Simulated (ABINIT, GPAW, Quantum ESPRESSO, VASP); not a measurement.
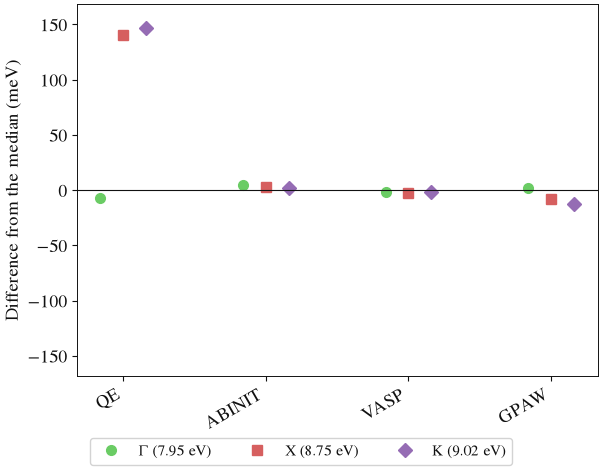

Lowest conduction level at each named k point, counted from the valence-band top at X, for fluorite-type CaF₂, space group Fm-3m, 3 atoms in the primitive cell; cubic a = 5.462 Å. Four programs ran r2SCAN (no spin polarisation, no spin-orbit coupling) on the same cell and 8×8×8 k mesh. The plot shows each result less the median of the plane-wave runs, which the legend gives.

**What spread should one expect between these programs?**

The plane-wave programs (VASP, Quantum ESPRESSO, GPAW and ABINIT) agree within 160 meV at these points. At a point that isn't plotted the departure is larger: +217 meV for Quantum ESPRESSO at L.

| program | kind | valence electrons | Γ (eV) | X (eV) | K (eV) |
| --- | --- | --- | --- | --- | --- |
| Quantum ESPRESSO | plane waves | 24 | 7.940 | 8.893 | 9.167 |
| ABINIT | plane waves | 24 | 7.952 | 8.755 | 9.022 |
| VASP | plane waves | 24 | 7.946 | 8.750 | 9.019 |
| GPAW | plane waves | 24 | 7.949 | 8.744 | 9.008 |

Settings. SG15 PBE 1.2, 952 eV cutoff, Fermi-Dirac smearing of 0.05 eV (Quantum ESPRESSO 7.5). JTH PAW PBE v2.0, 762 eV cutoff, Fermi-Dirac smearing of 0.05 eV (ABINIT 10.8.3 (patched build)). VASP PAW PBE potentials, release 64 (Ca_sv, F), 520 eV cutoff, Gaussian smearing of 0.02 eV (VASP 6.6.1). GPAW PAW data sets (gpaw-data 1.2.1), 800 eV cutoff, Fermi-Dirac smearing of 0.05 eV (GPAW 26.7.0).

LDA, GGA and most meta-GGA functionals understate gaps. VASP, GPAW and ABINIT: the PAW data sets were made with another functional. Quantum ESPRESSO: the potentials were made for another functional.

Wall times with 3 atoms in the input: r2SCAN band structure in Quantum ESPRESSO, 3.6 min on one thread. The times give a sense of scale. The hosts were shared with other jobs.
